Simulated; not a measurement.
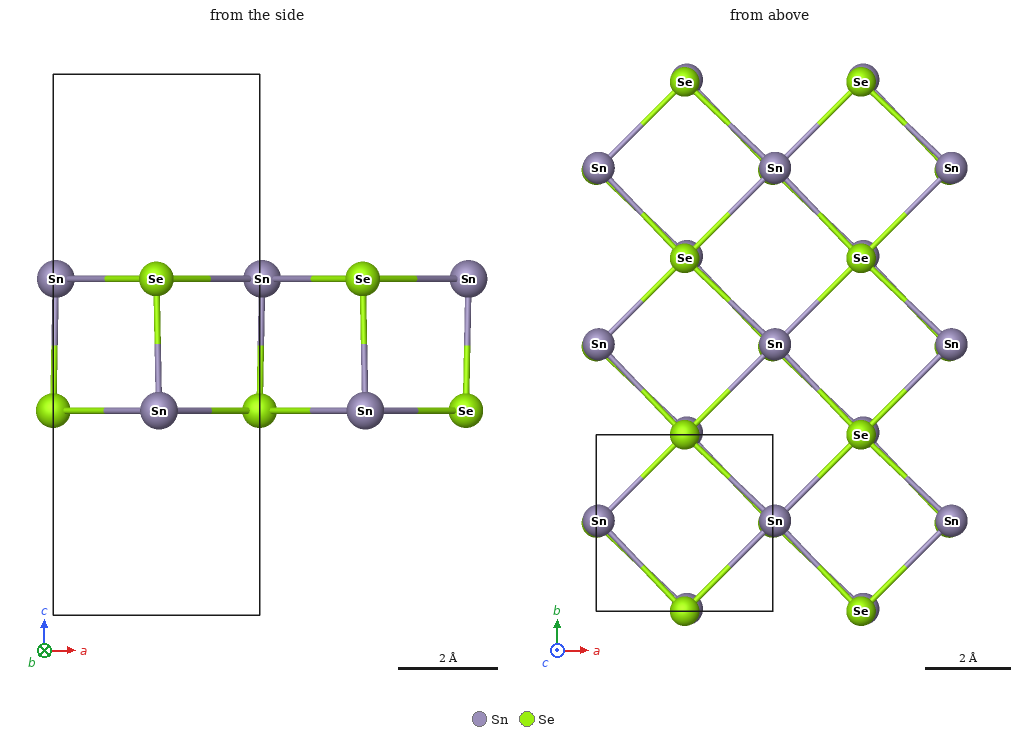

A ball-and-stick picture of a periodic sheet, seen from the side and from above. The surface normal points up in side views; the box is the simulation cell. 2×3 cells are drawn in the plane, with atoms at the edges repeated.

The cell holds 2 Sn, 2 Se.

Question: Which atoms form the outer planes?

Answer: The top face ends in Se and Sn, the bottom face in Se and Sn. The two faces are alike.

Question: How thick is it?

Answer: About 2.7 Å from the lowest to the highest atom, with about 8 Å of vacuum to the next image.

Question: What layers make up the slab, from top to bottom?

Answer: Two planes: SnSe / SnSe.

Question: Describe the bonded network.

Answer: About every Sn there are five Se in a distorted square pyramidal arrangement at about 2.7 to 3.0 Å. Around each Se lie five Sn in a distorted square pyramidal arrangement at about 2.7 to 3.0 Å. The contacts within bonding distance build SnSe layers parallel to the surface.

The structure was taken from a structure listed in the Materials Project. The cell was then strained or its atoms displaced on purpose. The program was used for an electronic-structure calculation on it.

Cost: the LDA single point behind this (4 atoms in its input) needed 21 s of wall time on one thread of Intel Xeon Platinum 8259CL (Skylake/Cascade Lake), with a peak memory of 0.55 GiB. The command was `dft run input.yaml --threads 1 --pin off --max-ram 2560MiB --backend cpu --events-out ev --progress --plain --runs-dir out`. The host was shared with other jobs. The program was a development build.
